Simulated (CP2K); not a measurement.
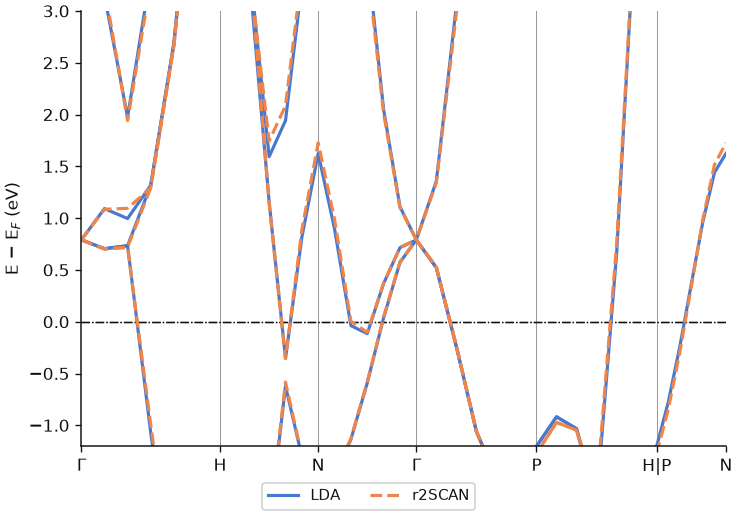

Band structures of bcc Ta, space group Im-3m, 1 atom in the primitive cell (cubic a = 3.303 Å), by two methods on the same cell. Each is counted from its own Fermi level.

### What changes from one method to the other?

Both give a metal. Levels within 1 eV of the Fermi level in either run differ by 0.03 eV on average and by 0.10 eV at most (between Γ and H).

Settings. LDA: GTH_POTENTIALS Ta GTH-PADE-q13; TZVP-MOLOPT-PBE-GTH basis, no spin polarisation, no spin-orbit coupling, 11×11×11 k mesh, Fermi-Dirac smearing of 0.1 eV (CP2K 2026.2). r2SCAN: POTENTIAL_UZH Ta GTH-SCAN-q13; TZVP-MOLOPT-SCAN-GTH basis, no spin polarisation, no spin-orbit coupling, 11×11×11 k mesh, Fermi-Dirac smearing of 0.05 eV (CP2K 2026.2).

Bands are joined in order of energy. The cell is at −13 GPa in LDA and −5 GPa in r2SCAN. The basis of atomic orbitals isn't converged, which shifts gaps and empty levels. Spin-orbit coupling is left out, which matters for Ta. The k mesh is thin for a metal, so its Fermi level is uncertain.

Wall-clock times: LDA band structure, 91 s on one thread of Intel Xeon Platinum 8488C (Sapphire Rapids); r2SCAN band structure, 2 min on 2 threads of Arm Neoverse V1. The times give a sense of scale, and aren't a controlled comparison. The hosts were shared with other jobs, which can slow a run.
